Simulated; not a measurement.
System: BaF₂, space group Fm-3m (No. 225).

The given structure:
```
CELL_PARAMETERS angstrom
0.00000 3.10005 3.10005
3.10005 0.00000 3.10005
3.10005 3.10005 0.00000
ATOMIC_POSITIONS crystal
Ba 0.00000 0.00000 0.00000
F 0.75000 0.75000 0.75000
F 0.25000 0.25000 0.25000
```

How it was computed, with an electronic-structure code: Born effective charges by linear response at the zone centre, in units of the proton charge, Cartesian axes of the given cell; plane-wave DFT, no spin polarisation. Level: PBEsol.

```tsv
setting	value
k mesh	6×6×6
occupations	fixed
potentials	built-in PAW
wave cutoff	420 eV
density cutoff	1680 eV
program settings	xc grid level 2, xc grid task dfpt_response
```

What does the calculation give for the mean Born effective charge of each atom? The cases: Ba; F 1; F 2.

The largest in size is that of Ba, 2.60 e, and the charges add up to 0.00 e. The charges are isotropic.

| atom | mean Born effective charge (e) |
| --- | --- |
| Ba | 2.603 |
| F 1 | −1.302 |
| F 2 | −1.302 |

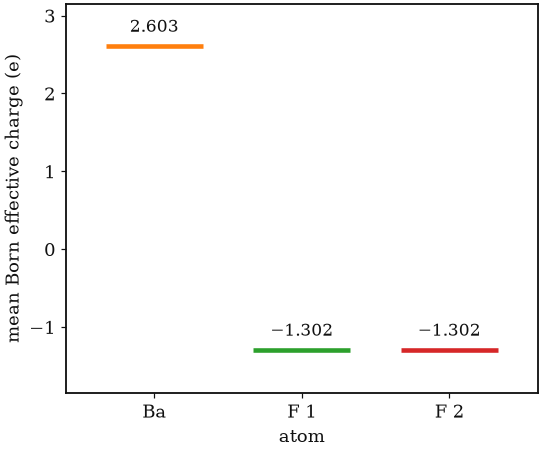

Keep in mind: spin-orbit coupling left out, heavy elements.

Time and hardware: the PBEsol phonon run behind this took 8.9 s of wall time on 2 threads of Arm Neoverse V2, with a peak memory of 0.5 GiB. The command was `dft run input.yaml --threads 2 --pin off --max-ram 5632MiB --backend cpu --events-out ev --progress --plain --runs-dir out`. The host was shared, and the program was a development build.
